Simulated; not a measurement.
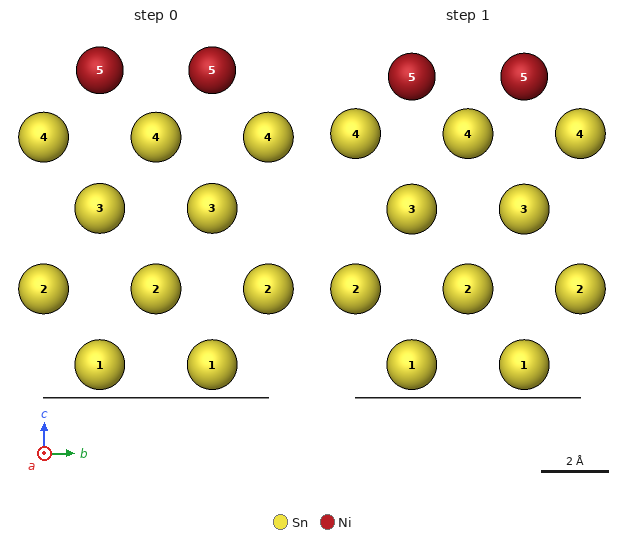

The structure of a slab of composition NiSn4 (cut from the I4/mmm phase) before (left) and after (right) a constrained relaxation, at one scale.

Style: spheres-only. Shown: the 2 × 2 repeat of the cell, outlined in the plane, without the vacuum, along the a axis.

Case: Ni put at a bridge Sn-Sn site. The slab is the (1 1 0) face of Sn with Ni on it. 2 atoms are held fixed.

Computed with an electronic-structure code, DFT PBEsol, scalar-relativistic, plane waves, PAW. Settings: plane-wave cutoff 420 eV; k-point mesh 9 × 9 × 1; occupations gaussian; smearing width 0.1 eV; collinear spin; dipole correction; atoms relaxed in a fixed cell; force threshold 0.03 eV/Å; at most 70 steps.

Question: Describe what moved and what it gained.

Answer: The run was cut off at its time limit before it had confirmed the relaxation, so the last structure need not be the relaxed one. The energy falls by 0.272 eV per cell of the calculation in 1 geometry step. The largest force component goes from 1.6 to 0.12 eV/Å. The atom that moves furthest is Ni5 (0.19 Å along the normal (−c)). By element the largest moves are Ni 0.19 Å, Sn 0.11 Å. The lattice vectors keep their values. Some distances before and after: Sn4–Ni5 2.645 → 2.424 Å, Sn3–Sn4 3.141 → 3.230 Å, Sn3–Sn4 (another image) 3.325 → 3.409 Å, Sn2–Sn3 3.339 → 3.323 Å. Bond angles that change, for instance: Sn4–Ni5–Sn4 80.4° → 89.5°. The program noted that the starting moments weren't kept.

Limits of the set-up: the periodic images lie only 3.4 Å apart, so the values are limited by the cell's size.

Time and hardware: the PBEsol relaxation behind this (5 atoms in its input) was stopped at its time limit after 15 min of wall time on one thread of Intel Xeon at 2.5 GHz (Skylake/Cascade Lake), with a peak memory of 1.1 GiB. The command was `dft run input.yaml --threads 1 --pin off --max-ram 2560MiB --backend cpu --events-out ev --progress --plain --runs-dir out`. The host was shared, and the program was a development build.
